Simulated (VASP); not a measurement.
# SnTe: 7 runs along one coordinate

System: SnTe (Pm-3m, 2 atoms in the cell).
Method: Kohn-Sham DFT of a periodic cell, PBE, VASP PAW PBE potentials, recommended, no spin polarisation (VASP 6.6.1).

The 7 runs differ only in the geometry, by an even scaling of the cell at fixed fractional positions. The structure derives from a Materials Project entry.

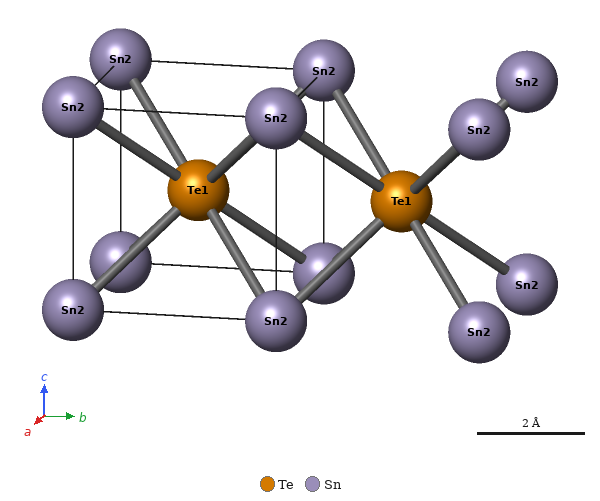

Figure 1. The structure of run 4 (ball-and-stick view of the cell of the calculation, repeated 1 × 2 × 1, seen slightly off an axis; atoms are numbered from 1 in the order of the input).

**INCAR of run 4**
```
SYSTEM = SnTe
ALGO = Normal ; EDIFF = 1E-7
ENCUT = 520 ; GGA = PE
ISIF = 2 ; ISMEAR = -1
LASPH = .TRUE. ; LCHARG = .FALSE.
LREAL = .FALSE. ; LWAVE = .FALSE.
NBANDS = 17 ; NELM = 100
PREC = Accurate ; SIGMA = 0.05
```

**KPOINTS of run 4**
```
k-points
0
G
  7 7 7
  0 0 0
```

**POSCAR of run 4**
```
SnTe
1.0
    3.9047000000      0.0000000000      0.0000000000
    0.0000000000      3.9047000000      0.0000000000
    0.0000000000      0.0000000000      3.9047000000
Te Sn
1 1
Direct
    0.5000000000      0.5000000000      0.5000000000
    0.0000000000      0.0000000000      0.0000000000
```

Command:
```bash
cat potpaw_PBE.64/Te/POTCAR potpaw_PBE.64/Sn_d/POTCAR > POTCAR
mpirun -np 1 vasp_std > vasp.out
```

Lattice vectors (Å) and fractional positions of run 4:
```
   3.904700    0.000000    0.000000
   0.000000    3.904700    0.000000
   0.000000    0.000000    3.904700
Te  0.500000  0.500000  0.500000
Sn  0.000000  0.000000  0.000000
```

Run 3 has the same physical settings and fractional positions; its lattice vectors (Å) are:
```
   3.878493    0.000000    0.000000
   0.000000    3.878493    0.000000
   0.000000    0.000000    3.878493
```

**Results, with one run withheld**

| run | volume per atom (Å³) | free energy per atom, from the lowest run given (meV) | pressure (GPa) |
| --- | --- | --- | --- |
| 1 | 27.981 | 3.26 | 1.33 |
| 2 | 28.576 | 0.00 | 0.39 |
| 3 | 29.172 | ? | ? |
| 4 | 29.767 | 2.64 | −1.09 |
| 5 | 30.362 | 7.69 | −1.67 |
| 6 | 30.958 | 14.78 | −2.17 |
| 7 | 31.553 | 23.61 | −2.62 |

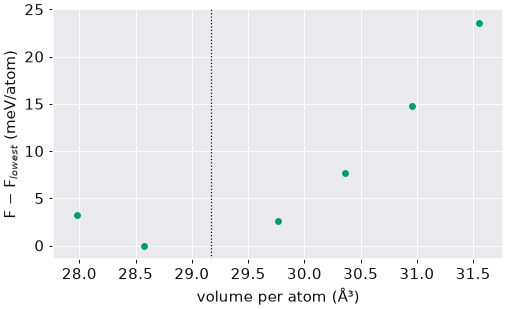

Figure 2. Free energy per atom of the runs given; the dotted line marks run 3.

Estimate the energy of run 3 from the others.

A cubic polynomial in V^(−2/3) (the Birch–Murnaghan form), fitted to the 6 runs given, misses them by at most 0.01 meV per atom. With x = V^(−2/3) − 0.10399 Å⁻², it reads F = 2.9966 − 2994.8 x + 6.4436e+05 x² + 7.2601e+06 x³ (meV per atom). At run 3 it gives −0.06 meV per atom, and the run itself gives −0.05. The slope of the fit gives a pressure −dF/dV of −0.37 GPa there, and the run prints −0.40 GPa. The fit has its minimum at 28.882 Å³ per atom, where V d²F/dV² gives 38.6 GPa: the bulk modulus at this level, since symmetry fixes the shape and the positions.

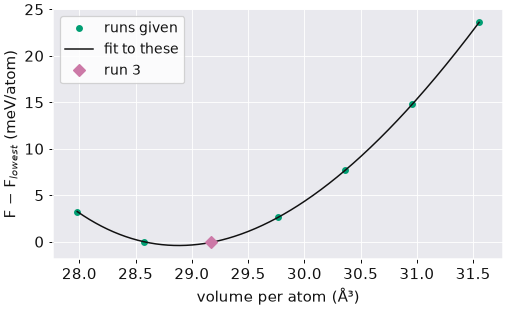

Figure 3. The fit and the withheld run.

**OSZICAR and lines of OUTCAR (run 3)**
```
N       E                     dE             d eps       ncg     rms          rms(c)
DAV:   1     0.125210083998E+03    0.12521E+03   -0.95313E+03   697   0.141E+03
DAV:   2     0.415151704110E+01   -0.12106E+03   -0.11824E+03   729   0.345E+02
DAV:   3    -0.682639984128E+01   -0.10978E+02   -0.10860E+02   818   0.880E+01
DAV:   4    -0.714543003581E+01   -0.31903E+00   -0.31844E+00   841   0.152E+01
DAV:   5    -0.715691318447E+01   -0.11483E-01   -0.11482E-01   967   0.283E+00    0.468E+00
DAV:   6    -0.708601483038E+01    0.70898E-01   -0.18698E-01   918   0.297E+00    0.297E+00
DAV:   7    -0.708574004469E+01    0.27479E-03   -0.15670E-02   790   0.681E-01    0.130E+00
DAV:   8    -0.708551779140E+01    0.22225E-03   -0.21299E-03   856   0.277E-01    0.199E-01
DAV:   9    -0.708553860291E+01   -0.20812E-04   -0.14457E-04   988   0.752E-02    0.984E-02
DAV:  10    -0.708555606536E+01   -0.17462E-04   -0.38651E-05   839   0.572E-02    0.260E-02
DAV:  11    -0.708555512631E+01    0.93905E-06   -0.18418E-06   920   0.150E-02    0.858E-03
DAV:  12    -0.708555494018E+01    0.18613E-06   -0.25404E-07   792   0.391E-03    0.405E-03
DAV:  13    -0.708555490462E+01    0.35561E-07   -0.13930E-08   394   0.681E-04
   1 F= -.70855549E+01 E0= -.70766348E+01  d E =-.178402E-01
[... from OUTCAR:]
  free energy    TOTEN  =        -7.08555490 eV
  energy without entropy =       -7.06771467  energy(sigma->0) =       -7.07663479
 E-fermi :   7.2353     XC(G=0):  -9.9744     alpha+bet :-12.3388
  free  energy   TOTEN  =        -7.0855549046 eV
  energy  without entropy=       -7.0677146710  energy(sigma->0) =       -7.07663479
```

Wall times with 2 atoms in the input: PBE equation of state (6 runs), 6.8 to 8.8 s each; PBE single point, 9 s. They ran on one MPI rank of Intel Xeon 6975P-C (Granite Rapids). The times give a sense of scale, and aren't a controlled comparison. The hosts were shared, so the times are rough.
